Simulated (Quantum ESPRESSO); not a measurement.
# FeSi2 (Linzhiite) (P4/mmm) in Quantum ESPRESSO: convergence with number of bands

Aim: find how far number of bands must go before the results for FeSi2 (Linzhiite) settle, at PBE. This setting moves, with any that are tied to it; all else stays.

Program: Quantum ESPRESSO 7.5. These are calculated values, not measurements. Logs are shortened: lines on timing, memory, paths and dates and some standing lists are left out, and cuts for length are marked.

**1. Starting point**

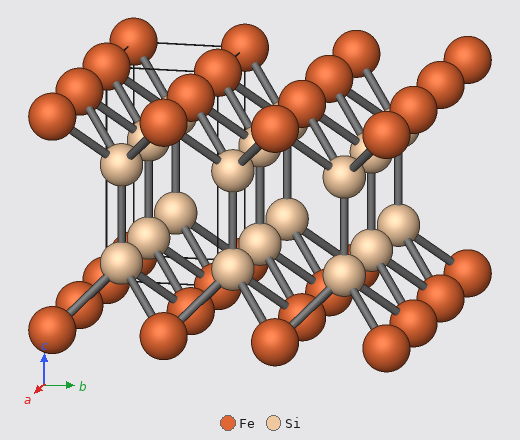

The structure, seen slightly off an axis (iron orange, silicon light orange).

**2. With number of bands 18**

File pw.in:

```
&CONTROL
  calculation = 'scf'
  prefix = 'pwscf'
  outdir = './tmp'
  pseudo_dir = './pseudo'
  tprnfor = .true.
  tstress = .true.
  disk_io = 'nowf'
/
&SYSTEM
  ibrav = 0
  nat = 3
  ntyp = 2
  ecutwfc = 70
  nbnd = 18
  occupations = 'smearing'
  smearing = 'gaussian'
  degauss = 0.00999582
  nspin = 2
  starting_magnetization(1) = 0.1875
  starting_magnetization(2) = 0
/
&ELECTRONS
  conv_thr = 6d-10
  electron_maxstep = 120
  mixing_beta = 0.3
/
ATOMIC_SPECIES
Fe    55.8450 26_Fe_16_2.0_2.5_pbe_n_v1.0.upf
Si    28.0850 14_Si_4_1.9_1.9_pbe_n_v1.0.upf
CELL_PARAMETERS angstrom
   2.6840000000    0.0000000000    0.0000000000
   0.0000000000    2.6840000000    0.0000000000
   0.0000000000    0.0000000000    5.1280000000
ATOMIC_POSITIONS crystal
Fe     0.0000000000    0.0000000000    0.0000000000
Si     0.5000000000    0.5000000000    0.7300000000
Si     0.5000000000    0.5000000000    0.2700000000
K_POINTS automatic
10 10 5 0 0 0
```

Potentials or basis: SPMS 1.0 PBE.

Started as:

```sh
OMP_NUM_THREADS=1 pw.x -in pw.in > pw.out
```

It took 2.5 min on 1 thread of Arm Neoverse V1, shared host; peak memory 0.13 GiB.

What came out:

```
Free energy                                           : -3417.5520 eV
Pressure                                              : 3.1 GPa
Largest force                                         : 0.424 eV/Å
Band gap on the k mesh                                : none (metal or under the smearing width)
Net moment                                            : 0.10 μB per cell
Absolute moment                                       : 0.13 μB per cell
Site moments                                          : Fe +0.11; Si -0.00 μB
Valence electrons inside the program's atomic spheres : Fe 14.46; Si 1.84
```

**3. With number of bands 19**

pw.in, as its differences from that of step 2:

```diff
@@ -14,3 +14,3 @@
   ecutwfc = 70
-  nbnd = 18
+  nbnd = 19
   occupations = 'smearing'
```

Potentials or basis: SPMS 1.0 PBE.

Started as:

```sh
OMP_NUM_THREADS=1 pw.x -in pw.in > pw.out
```

Wall time 2.7 min (1 thread of Arm Neoverse V1, shared host); peak memory 0.14 GiB.

Results:

| Property | Result |
| --- | --- |
| Free energy | -3417.5520 eV |
| Pressure | 3.2 GPa |
| Largest force | 0.424 eV/Å |
| Band gap on the k mesh | none (metal or under the smearing width) |
| Net moment | 0.10 μB per cell |
| Absolute moment | 0.13 μB per cell |
| Site moments | Fe +0.11; Si -0.00 μB |
| Valence electrons inside the program's atomic spheres | Fe 14.46; Si 1.84 |

**4. With number of bands 20**

pw.in, as its differences from that of step 3:

```diff
@@ -14,3 +14,3 @@
   ecutwfc = 70
-  nbnd = 19
+  nbnd = 20
   occupations = 'smearing'
```

Started as:

```sh
OMP_NUM_THREADS=1 pw.x -in pw.in > pw.out
```

It took 2.7 min on 1 thread of Arm Neoverse V1, shared host; peak memory 0.14 GiB.

What came out:

```
Free energy                                           : -3417.5520 eV
Pressure                                              : 3.2 GPa
Largest force                                         : 0.424 eV/Å
Band gap on the k mesh                                : none (metal or under the smearing width)
Net moment                                            : 0.10 μB per cell
Absolute moment                                       : 0.13 μB per cell
Site moments                                          : Fe +0.11; Si -0.00 μB
Valence electrons inside the program's atomic spheres : Fe 14.46; Si 1.84
```

**5. With number of bands 22**

pw.in, as its differences from that of step 4:

```diff
@@ -14,3 +14,3 @@
   ecutwfc = 70
-  nbnd = 20
+  nbnd = 22
   occupations = 'smearing'
```

Started as:

```sh
OMP_NUM_THREADS=1 pw.x -in pw.in > pw.out
```

It took 2.6 min on 1 thread of Arm Neoverse V1, shared host; peak memory 0.16 GiB.

Results (log left out):

```
Free energy                                           : -3417.5520 eV
Pressure                                              : 3.2 GPa
Largest force                                         : 0.424 eV/Å
Band gap on the k mesh                                : none (metal or under the smearing width)
Net moment                                            : 0.10 μB per cell
Absolute moment                                       : 0.13 μB per cell
Site moments                                          : Fe +0.11; Si -0.00 μB
Valence electrons inside the program's atomic spheres : Fe 14.46; Si 1.84
```

**6. With number of bands 26**

pw.in, as its differences from that of step 5:

```diff
@@ -14,3 +14,3 @@
   ecutwfc = 70
-  nbnd = 22
+  nbnd = 26
   occupations = 'smearing'
```

Potentials or basis: SPMS 1.0 PBE.

Started as:

```sh
OMP_NUM_THREADS=1 pw.x -in pw.in > pw.out
```

Wall time 3.3 min (1 thread of Arm Neoverse V1, shared host); peak memory 0.17 GiB.

Results (log left out):

* Free energy: -3417.5520 eV
* Pressure: 3.2 GPa
* Largest force: 0.424 eV/Å
* Band gap on the k mesh: none (metal or under the smearing width)
* Net moment: 0.10 μB per cell
* Absolute moment: 0.13 μB per cell
* Site moments: Fe +0.11; Si -0.00 μB
* Valence electrons inside the program's atomic spheres: Fe 14.46; Si 1.84

**7. With number of bands 34**

pw.in, as its differences from that of step 6:

```diff
@@ -14,3 +14,3 @@
   ecutwfc = 70
-  nbnd = 26
+  nbnd = 34
   occupations = 'smearing'
```

Potentials or basis: SPMS 1.0 PBE.

Started as:

```sh
OMP_NUM_THREADS=1 pw.x -in pw.in > pw.out
```

pw.out:

```text
This program is part of the open-source Quantum ESPRESSO suite
     for quantum simulation of materials; please cite
         "P. Giannozzi et al., J. Phys.:Condens. Matter 21 395502 (2009);
         "P. Giannozzi et al., J. Phys.:Condens. Matter 29 465901 (2017);
         "P. Giannozzi et al., J. Chem. Phys. 152 154105 (2020);
     in publications or presentations arising from this work. More details at

     Message from routine setup:
     using ibrav=0 with symmetry is DISCOURAGED, use correct ibrav instead

     G-vector sticks info
     --------------------
     sticks:   dense  smooth     PW     G-vecs:    dense   smooth      PW
     Sum         577     577    177                19699    19699    3357

     Using Slab Decomposition

     bravais-lattice index     =            0
     lattice parameter (alat)  =       5.0720  a.u.
     unit-cell volume          =     249.2927 (a.u.)^3
     number of atoms/cell      =            3
     number of atomic types    =            2
     number of electrons       =        24.00
     number of Kohn-Sham states=           34
     kinetic-energy cutoff     =      70.0000  Ry
     charge density cutoff     =     280.0000  Ry
     scf convergence threshold =      6.0E-10
     mixing beta               =       0.3000
     number of iterations used =            8  plain     mixing
     Exchange-correlation= PBE
                           (   1   4   3   4   0   0   0)

     celldm(1)=   5.072025  celldm(2)=   0.000000  celldm(3)=   0.000000
     celldm(4)=   0.000000  celldm(5)=   0.000000  celldm(6)=   0.000000

     crystal axes: (cart. coord. in units of alat)
               a(1) = (   1.000000   0.000000   0.000000 )
               a(2) = (   0.000000   1.000000   0.000000 )
               a(3) = (   0.000000   0.000000   1.910581 )

     reciprocal axes: (cart. coord. in units 2 pi/alat)
[... 44 lines left out ...]
         3        Si     tau(   3) = (   0.5000000   0.5000000   0.5158569  )

     number of k points=    63  Gaussian smearing, width (Ry)=  0.0100
                       cart. coord. in units 2pi/alat
        k(    1) = (   0.0000000   0.0000000   0.0000000), wk =   0.0020000
        k(    2) = (   0.0000000   0.0000000   0.1046802), wk =   0.0040000
        k(    3) = (   0.0000000   0.0000000   0.2093604), wk =   0.0040000
        k(    4) = (   0.0000000   0.1000000   0.0000000), wk =   0.0080000
        k(    5) = (   0.0000000   0.1000000   0.1046802), wk =   0.0160000
        k(    6) = (   0.0000000   0.1000000   0.2093604), wk =   0.0160000
[... 55 lines left out ...]
        k(   62) = (  -0.5000000  -0.5000000   0.1046802), wk =   0.0040000
        k(   63) = (  -0.5000000  -0.5000000   0.2093604), wk =   0.0040000

     Dense  grid:    19699 G-vectors     FFT dimensions: (  27,  27,  54)

     Generating pointlists ...
     new r_m :   0.3611 (alat units)  1.8313 (a.u.) for type    1
     new r_m :   0.3611 (alat units)  1.8313 (a.u.) for type    2

     Initial potential from superposition of free atoms

     starting charge      23.9984, renormalised to      24.0000
     Starting wfcs are   18 randomized atomic wfcs +   16 random wfcs

     Self-consistent Calculation

     iteration #  1     ecut=    70.00 Ry     beta= 0.30
     Davidson diagonalization with overlap
     ethr =  1.00E-02,  avg # of iterations =  7.0

     total energy              =    -250.90587428 Ry
     estimated scf accuracy    <       0.84829106 Ry
[... 174 lines left out ...]
     iteration # 19     ecut=    70.00 Ry     beta= 0.30
     Davidson diagonalization with overlap
     ethr =  3.78E-12,  avg # of iterations =  2.0

     Magnetic moment per site  (integrated on atomic sphere of radius R)
     atom   1 (R=0.361)  charge= 14.4611  magn=  0.1061
     atom   2 (R=0.361)  charge=  1.8433  magn= -0.0030
     atom   3 (R=0.361)  charge=  1.8433  magn= -0.0030

     End of self-consistent calculation

     Number of k-points >= 100: set verbosity='high' to print the bands.

     the Fermi energy is    14.7821 ev

!    total energy              =    -251.18543579 Ry
     estimated scf accuracy    <          8.9E-11 Ry
     smearing contrib. (-TS)   =      -0.00070700 Ry
     internal energy E=F+TS    =    -251.18472879 Ry

     The total energy is F=E-TS. E is the sum of the following terms:
     one-electron contribution =    -173.55696855 Ry
     hartree contribution      =      98.82413060 Ry
     xc contribution           =     -37.67879137 Ry
     ewald contribution        =    -138.77309946 Ry

     total magnetization       =     0.10 Bohr mag/cell
     absolute magnetization    =     0.13 Bohr mag/cell

     convergence has been achieved in  19 iterations

     Forces acting on atoms (cartesian axes, Ry/au):

     atom    1 type  1   force =     0.00000000    0.00000000    0.00000000
     atom    2 type  2   force =     0.00000000    0.00000000   -0.01650722
     atom    3 type  2   force =     0.00000000    0.00000000    0.01650722

     Total force =     0.023345     Total SCF correction =     0.000003

     Computing stress (Cartesian axis) and pressure

          total   stress  (Ry/bohr**3)                   (kbar)     P=       31.51
   0.00026004   0.00000000   0.00000000           38.25        0.00        0.00
   0.00000000   0.00026004   0.00000000            0.00       38.25        0.00
   0.00000000   0.00000000   0.00012254            0.00        0.00       18.03

=------------------------------------------------------------------------------=
   JOB DONE.
=------------------------------------------------------------------------------=
```

It took 4.5 min on 1 thread of Arm Neoverse V1, shared host; peak memory 0.2 GiB.

What came out:

```
Free energy                                           : -3417.5520 eV
Pressure                                              : 3.2 GPa
Largest force                                         : 0.424 eV/Å
Band gap on the k mesh                                : none (metal or under the smearing width)
Net moment                                            : 0.10 μB per cell
Absolute moment                                       : 0.13 μB per cell
Site moments                                          : Fe +0.11; Si -0.00 μB
Valence electrons inside the program's atomic spheres : Fe 14.46; Si 1.84
```

**8. Summary**

| number of bands | energy less the tightest run, at zero smearing (meV/atom) | SCF cycles | CPU time (s) | peak memory (GiB) |
| --- | --- | --- | --- | --- |
| 18 | 0.00 | 19 | 150 | 0.13 |
| 19 | 0.00 | 19 | 160 | 0.14 |
| 20 | 0.00 | 19 | 160 | 0.14 |
| 22 | 0.00 | 17 | 160 | 0.16 |
| 26 | 0.00 | 18 | 200 | 0.17 |
| 34 | 0.00 | 19 | 270 | 0.2 |

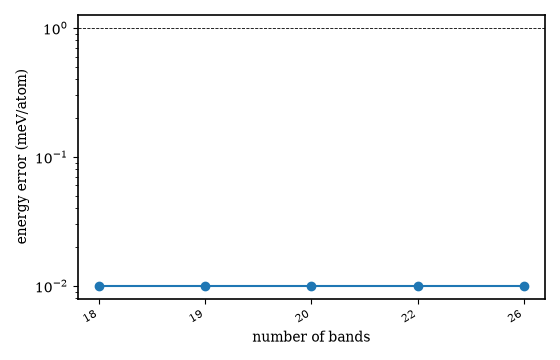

Size of the energy error against the tightest run, which is left out; errors under 0.01 meV/atom are drawn at 0.01, and the dashed line marks 1 meV/atom.

Against the tightest run, the energy stays within 1 meV/atom from 18 on. The tightest run that finished is the yardstick and may itself not be fully converged.
